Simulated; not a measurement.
# Mg₁₂O₁₃: geometry relaxation (part 5 of 5)

Continued. System: Mg₁₂O₁₃ (slab, 25 atoms in the cell). Method: DFT PBE, scalar-relativistic, plane waves, PAW, spin-polarised; cutoff 420 eV, 2×2×1 k-mesh, Gaussian smearing of 0.02 eV, collinear spins. The structure derives from an entry of the Crystallography Open Database. The input holds or restrains some coordinates. It belongs to a series of runs on one base structure; here: end point A relaxed.

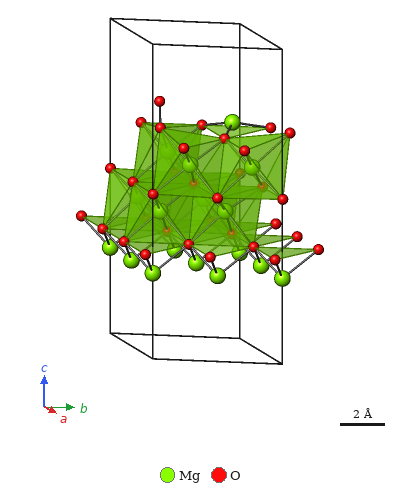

*The geometry at step 21 of the log (polyhedral view of the cell of the calculation, with the vacuum cut short, seen slightly off an axis; polyhedra are completed across the faces of the cell).*

Trajectory as extended XYZ, continued
```
25
Lattice="6.0212 0.0000 0.0000 3.0106 5.2145 0.0000 0.0000 0.0000 17.1453" Properties=species:S:1:pos:R:3:forces:R:3 step=20 energy=-30476.64731
Mg    0.0000    0.0000    1.0000    0.1183   0.0348   1.2846
O     4.5159    4.3454    2.2291   -0.0146  -0.0228  -0.8325
Mg    1.5053    2.6072    1.0000   -0.0588  -0.0671   1.4447
O     3.0106    1.7382    2.2291    0.0320   0.0106  -1.4811
Mg    3.0106    0.0000    1.0000   -0.1161  -0.0337   1.2576
O     7.5264    4.3454    2.2291    0.0139   0.0130  -1.5173
Mg    4.5159    2.6072    1.0000    0.0604   0.0694   1.2894
O     6.0212    1.7382    2.2291   -0.0347  -0.0068  -1.4380
Mg    5.9759    3.4999    3.6404   -0.0009   0.0011  -0.0021
O     1.5053    2.6072    4.6215    0.0005  -0.0004  -0.0003
Mg    4.5168    0.8705    3.5349   -0.0004  -0.0003   0.0012
O    -0.0804    0.0454    4.6694   -0.0009   0.0010  -0.0015
Mg    3.0558    3.5011    3.6414    0.0012   0.0011  -0.0018
O     4.5155    2.5146    4.6741    0.0002  -0.0007  -0.0012
Mg    1.5043    0.8181    3.6401    0.0001  -0.0017  -0.0019
O     3.0905    0.0456    4.6696    0.0012   0.0007  -0.0010
Mg    2.9404    1.7778    5.9473    0.0006   0.0003   0.0027
O     4.5053    0.8844    7.4138   -0.0019  -0.0051  -0.0031
Mg    4.5145    4.3476    7.4373    0.0009  -0.0020  -0.0040
O     6.1145    3.4244    7.0509   -0.0022   0.0027   0.0004
Mg    6.0897    1.7761    5.9437   -0.0023   0.0000   0.0017
O     1.5026    0.9785    7.0550    0.0004  -0.0025   0.0012
Mg    7.5263    4.2683    5.9389   -0.0008   0.0034   0.0018
O     2.9145    3.4270    7.0509    0.0027   0.0024   0.0013
O     4.5405    0.8302    8.6605    0.0012   0.0023  -0.0007
25
Lattice="6.0212 0.0000 0.0000 3.0106 5.2145 0.0000 0.0000 0.0000 17.1453" Properties=species:S:1:pos:R:3:forces:R:3 step=21 energy=-30476.64733
Mg    0.0000    0.0000    1.0000    0.1181   0.0348   1.2838
O     4.5159    4.3454    2.2291   -0.0143  -0.0222  -0.8330
Mg    1.5053    2.6072    1.0000   -0.0583  -0.0672   1.4443
O     3.0106    1.7382    2.2291    0.0316   0.0110  -1.4821
Mg    3.0106    0.0000    1.0000   -0.1161  -0.0331   1.2564
O     7.5264    4.3454    2.2291    0.0136   0.0133  -1.5178
Mg    4.5159    2.6072    1.0000    0.0599   0.0692   1.2889
O     6.0212    1.7382    2.2291   -0.0345  -0.0062  -1.4401
Mg    5.9757    3.5004    3.6401    0.0011  -0.0006  -0.0004
O     1.5053    2.6075    4.6214    0.0002  -0.0003  -0.0035
Mg    4.5167    0.8707    3.5347    0.0000   0.0006   0.0009
O    -0.0806    0.0458    4.6690    0.0017  -0.0009  -0.0007
Mg    3.0558    3.5014    3.6411   -0.0009  -0.0003  -0.0001
O     4.5154    2.5147    4.6737    0.0004   0.0018  -0.0003
Mg    1.5044    0.8182    3.6399   -0.0002   0.0011  -0.0002
O     3.0905    0.0460    4.6695   -0.0015  -0.0012  -0.0007
Mg    2.9402    1.7785    5.9472    0.0018  -0.0005   0.0016
O     4.5043    0.8830    7.4130   -0.0011  -0.0027  -0.0042
Mg    4.5144    4.3481    7.4365    0.0000  -0.0009  -0.0024
O     6.1142    3.4249    7.0502   -0.0012   0.0000   0.0017
Mg    6.0895    1.7766    5.9431   -0.0027  -0.0011   0.0015
O     1.5023    0.9790    7.0546   -0.0003  -0.0010   0.0010
Mg    7.5262    4.2686    5.9387    0.0001   0.0045   0.0014
O     2.9145    3.4277    7.0506    0.0017   0.0003   0.0019
O     4.5429    0.8342    8.6598    0.0008   0.0015   0.0017
```

Results in brief

```tsv
quantity	value
outcome	converged under the restraints of the input
electrons treated	198
free energy	−30476.6473 eV
Fermi energy	1.186 eV
net moment of the cell	3.50 μB
integrated absolute moment	3.70 μB
final volume	538.31 Å³
largest force (length of the vector) at the end, held atoms and coordinates included	1.518 eV/Å
hardware	4 threads of INTEL XEON PLATINUM @ 2.10GHz (Emerald Rapids), 24 GiB of memory available, shared host
wall time	3.6 min (CPU time 13 min)
peak memory	2.2 GiB
```

Remarks

The electronic state found may not be the lowest one. Notes on the run: a screening estimate came out negative during mixing. The k-point mesh may be coarse for a cell of this size, so the results may not be converged.
